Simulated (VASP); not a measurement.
The compound is MoSe2 (space group P-6m2, No. 187), taken as a cell listed in the Materials Project, as set up for an electronic-structure calculation.

```
Mo Se
1.0
     3.32036    0.00000    0.00000
    -1.66018    2.87552    0.00000
     0.00000    0.00000   17.59125
Mo Se
1 2
Cartesian
  0.0000 0.0000 0.0000
  0.0000 1.9170 15.9375
  0.0000 1.9170 1.6538
```

Bonds are taken as Mo–Se below 2.8 Å; no other contact counts. Atoms with one bond or none are removed and atoms with two bonds are replaced by edges, until no such atom is left.

What net does this leave?

The result is a binodal (3,6)-connected, two-periodic (layers) net: Se is a 3-connected node; Mo is a 6-connected node, in the ratio 2:1. It is the net of the trigonal-prismatic layers of 2H-MoS2. The layers lie parallel to (001).

```tsv
node	links	point symbol	coordination sequence
Se	3	4³	3 13 9 24 15
Mo	6	4³·6¹²	6 6 18 12 30
```

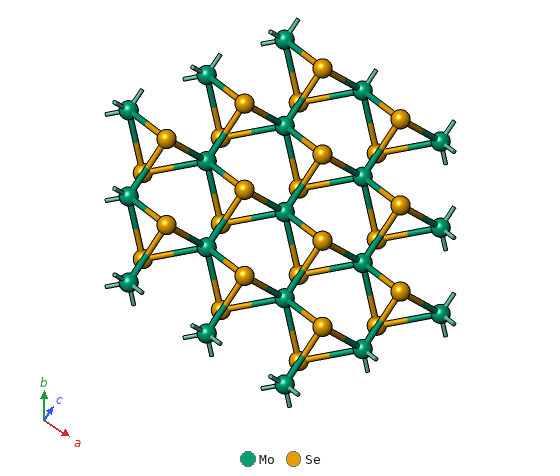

Nodes are coloured by topological kind. One layer is drawn. Short stubs are edges that leave the cut-out.

Timing: the PBE single point behind this (3 atoms in its input) took 4.7 min on one MPI rank of Intel Xeon Platinum 8375C (Ice Lake). The command was `mpirun -np 1 vasp_std > vasp.out`. The host was shared with other jobs.
